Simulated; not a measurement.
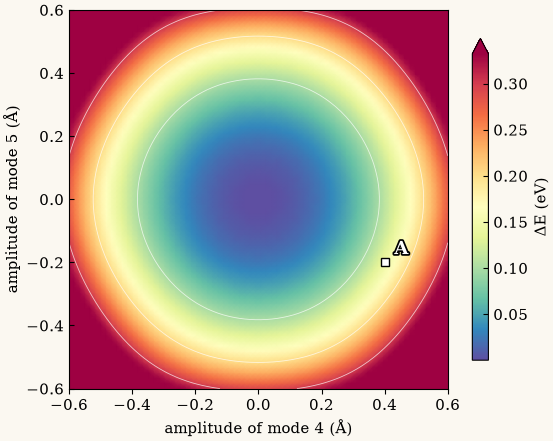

LiGaO₂ (R-3m, No. 166; 4 atoms in the cell). The energy is mapped over two normal modes frozen in (zone-centre modes of the 4-atom cell of this scan). The first coordinate is: amplitude of mode 4 (208 cm⁻¹), largest displacement; the second: amplitude of mode 5 (208 cm⁻¹), largest displacement. Nothing is relaxed (the cell and all other modes fixed). Grid: 7 × 7 points; 16 points were computed and 33 follow by symmetry. Points are written as (first, second). Energies: eV per cell, counted from the lowest grid point. Level of theory: DFT PBEsol, scalar-relativistic, plane waves, PAW. Settings: cutoff 520 eV, k-mesh 9×9×9, gaussian smearing 0.05 eV, no spin polarisation.

Drawn: a smooth colour map with a few white contour lines, one colour for all values above the top of the scale, the point A. Between grid points the surface is interpolated.

Question: Which way does the force act at A, and how strong is it?

Answer: A, at (0.4 Å, −0.2 Å), is not a stationary point. The computed force is 0.66 eV for each Å towards smaller values of the first coordinate and 0.34 eV for each Å towards larger values of the second coordinate.

Time and hardware: the run behind this (4 atoms in its input) took 6.3 min of wall time on one thread of Arm Neoverse V1. Launch command: `dft run input.yaml --threads 1 --pin off --max-ram 2048MiB --backend cpu --events-out ev --progress --plain --runs-dir out`. The host was shared with other jobs. The program was a development build.
